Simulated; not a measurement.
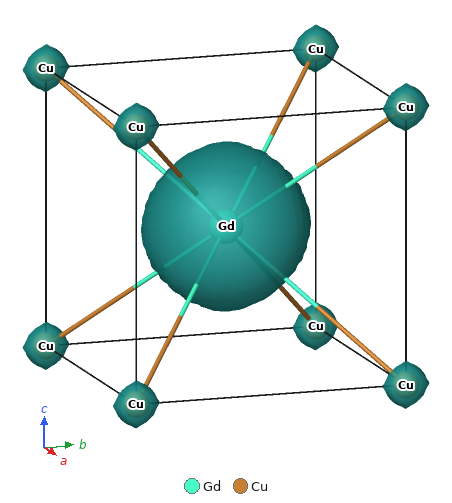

Figure 1: GdCu. Isosurfaces of the spin density at +0.1 (teal) and −0.1 e/Å³ (pink), seen slightly off an axis. Sticks mark near contacts.

Space group Pm-3m; spin-polarised.

Computed with Kohn-Sham DFT of a periodic cell, r2SCAN, built-in PAW.

In a PAW calculation such maps are meaningful between the atoms, not at the nuclei.

```xyz
2
Lattice="3.5020 0.0000 0.0000 0.0000 3.5020 0.0000 0.0000 0.0000 3.5020" Properties=species:S:1:pos:R:3 pbc="T T T"
Gd    1.7510    1.7510    1.7510
Cu    0.0000    0.0000    0.0000
```

**Describe the spin distribution.**

The spin density sits on Gd: +7.3 μB in one cell of 2 atoms, with smaller moments on other sites: Cu (up to +0.08 μB): parallel moments, as they must be, since the calculation's own cell holds one magnetic site. The cell of the calculation (2 atoms) carries 7.7 μB of net spin moment. Only one sign reaches the isovalue.

Run time: the r2SCAN band structure behind this (2 atoms in its input) took 9.4 s of wall time on 2 threads of Intel Xeon Platinum 8259CL (Skylake/Cascade Lake), with a peak memory of 0.51 GiB. The host was shared, so the time is rough. The program was a development build.
